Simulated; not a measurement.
The coordinates of a crystal:

```cif
data_structure
_symmetry_space_group_name_H-M 'P m'
_symmetry_Int_Tables_number 6
_cell_length_a 4.9638
_cell_length_b 3.6224
_cell_length_c 12.7536
_cell_angle_alpha 90.000
_cell_angle_beta 90.000
_cell_angle_gamma 90.000
_cell_volume 229.32
loop_
_atom_site_label
_atom_site_type_symbol
_atom_site_symmetry_multiplicity
_atom_site_Wyckoff_symbol
_atom_site_fract_x
_atom_site_fract_y
_atom_site_fract_z
_atom_site_occupancy
Ti1 Ti 1 a 0.62941 0.00000 0.28628 1
Ti2 Ti 1 a 0.62941 0.00000 0.79216 1
Ti3 Ti 1 b 0.37059 0.50000 0.10810 1
Ti4 Ti 1 b 0.37059 0.50000 0.61398 1
Ti5 Ti 1 b 0.12941 0.50000 0.36104 1
Ti6 Ti 1 b 0.12941 0.50000 0.86692 1
Ti7 Ti 1 a 0.87059 0.00000 0.03334 1
Ti8 Ti 1 a 0.87059 0.00000 0.53922 1
Si1 Si 1 a 0.14637 0.00000 0.21951 1
Si2 Si 1 a 0.14637 0.00000 0.72539 1
Si3 Si 1 b 0.85363 0.50000 0.17487 1
Si4 Si 1 b 0.85363 0.50000 0.68075 1
Si5 Si 1 b 0.64637 0.50000 0.42781 1
Si6 Si 1 b 0.64637 0.50000 0.93369 1
Si7 Si 1 a 0.35363 0.00000 0.97833 1
Si8 Si 1 a 0.35363 0.00000 0.47245 1
```

> Say what kind of structure these coordinates give.

The stoichiometry is TiSi. The structure has Pm (No. 6) symmetry and a primitive monoclinic lattice. Atoms per cell: 16 (8 Ti, 8 Si). The Ti atoms are each bonded to seven Si at 2.45 to 2.74 Å. The Si atoms are each bonded to seven Ti and two Si (2.45 to 2.74 Å to Ti, 2.39 Å to Si). Not all metal-metal contacts are counted. The bonds build a three-dimensional framework.

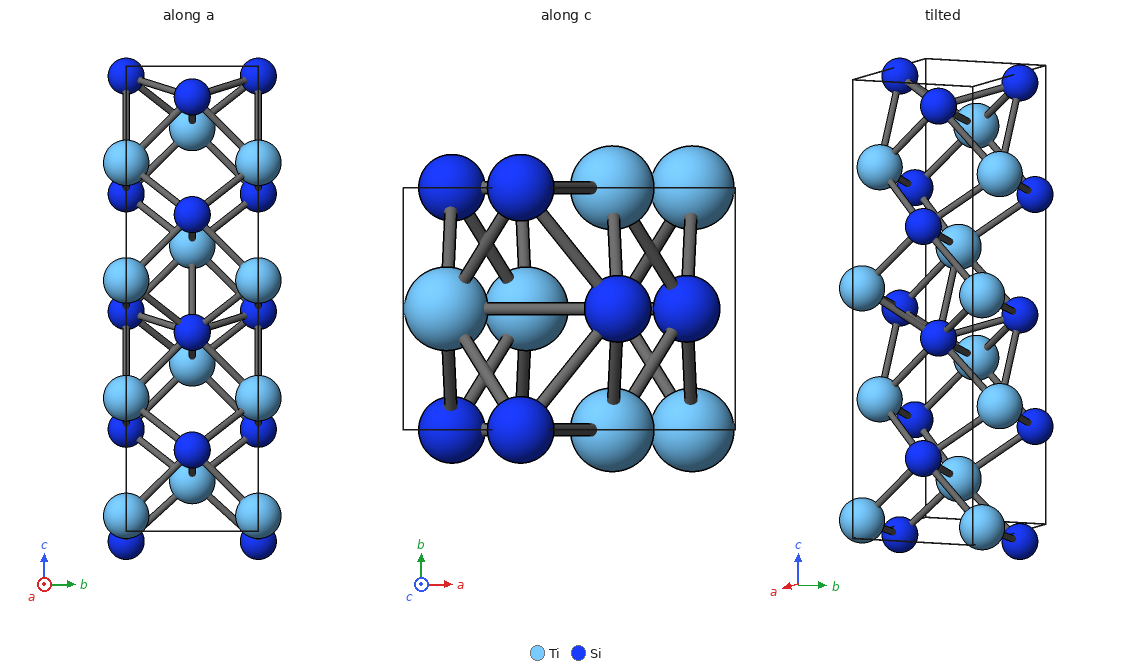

A ball-and-stick rendering, viewed along the a axis, along the c axis and slightly off an axis. Atoms at the boundary of the conventional unit cell (the box) are drawn once for each face, edge or corner they touch.

The structure comes from a structure listed in the Materials Project. The cell was then strained or its atoms displaced on purpose. It was run through an electronic-structure code as a DFT input.

At this level of theory the run's own cell isn't at rest (force components up to 1.2 eV/Å), so its distances can differ from those at equilibrium, the more so the softer the solid.

Cost: the PBEsol single point behind this (16 atoms in its input) needed 26 s of wall time on 2 threads of AMD EPYC 9R45 (Zen 5), with a peak memory of 1.2 GiB. Launch command: `dft run input.yaml --threads 2 --pin off --max-ram 5120MiB --backend cpu --events-out ev --progress --plain --runs-dir out`. The host was shared with other jobs. The program was a development build.
